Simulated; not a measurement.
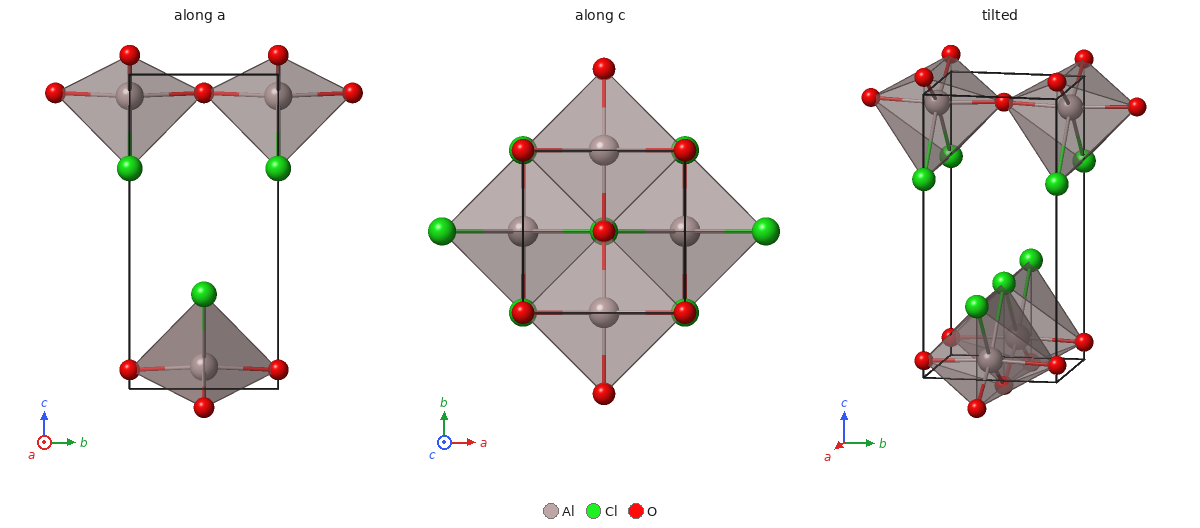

The figure gives a polyhedral picture of the atoms, viewed along the a axis, along the c axis and slightly off an axis. Thin lines show the conventional unit cell, with boundary atoms drawn in all their periodic places. Some atoms of the next cells are drawn as well. Cell: a = 3.610 Å, b = 3.620 Å, c = 7.670 Å, α = 90.00°, β = 90.00°, γ = 90.00°.

Composition: AlClO. Space group: Pmmn (No. 59). Lattice: primitive orthorhombic. In the cell are 2 Al, 2 Cl, 2 O, which makes 2 formula units. Around each Al lie four O and two Cl (about 1.8 to 2.1 Å to O, 2.5 Å to Cl). Cl sits among two Al in a bent arrangement at about 2.5 Å. About every O there are four Al at about 1.8 to 2.1 Å. The contacts within bonding distance build AlClO layers parallel to (001).

The structure comes from a structure as deposited in the Crystallography Open Database. Earlier steps of the study may have refined or changed the cell and positions. The program was used for an electronic-structure calculation on it.

At this level of theory the cell isn't at rest (stretched, at -4 GPa and forces up to 2.8 eV/Å), so its distances can differ from those at equilibrium, the more so the softer the solid.

A run of the PBE+D3(BJ) single point behind this (6 atoms in its input) took 3.9 s of wall time on 2 threads of Intel Xeon Platinum 8488C (Sapphire Rapids), with a peak memory of 0.45 GiB. Launch command: `dft run input.yaml --threads 2 --pin off --max-ram 4096MiB --backend cpu --events-out ev --progress --plain --runs-dir out`. The host was shared with other jobs. The program was a development build.
